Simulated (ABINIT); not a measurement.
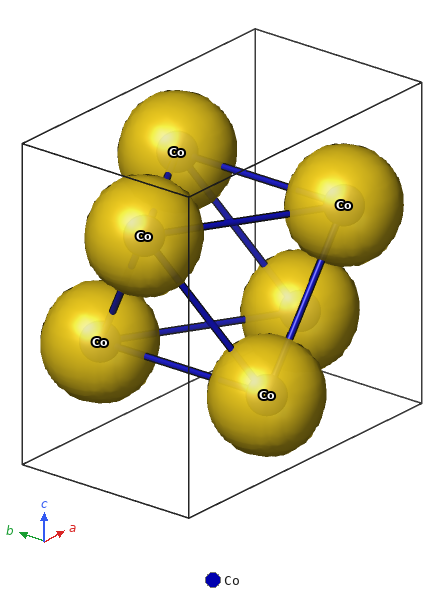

The picture shows: Co. Isosurface of the magnetisation density (up minus down) at +0.3 e/Å³ (yellow), seen at an oblique angle. Sticks mark near contacts.

Space group C2/m (the symbol depends on the tolerance); a cell that goes back to a database of computed crystals (as listed there, or changed since), not necessarily the ambient phase; not relaxed (largest force 0.7 eV/Å); spin-polarised.

The calculation used Kohn-Sham DFT of a periodic cell, PBE, JTH PAW PBE v2.0 in ABINIT 10.8.3.

Core electrons are frozen (PAW), and the valence fields are smoothed inside the atomic spheres.

### Describe the spin distribution.

The largest spin moments sit on Co: +1.7 μB (×4) in one cell of 4 atoms: parallel main moments (a ferromagnetic arrangement) in this solution. The cell of the calculation (2 atoms) carries 3.3 μB of net spin moment.

The PBE single point behind this (2 atoms in its input) took 3.7 min (wall time) on 4 MPI ranks of Arm Neoverse V1. Launch command: `mpirun --bind-to none -np 4 abinit run.abi > log 2>&1`. The host was shared with other jobs.
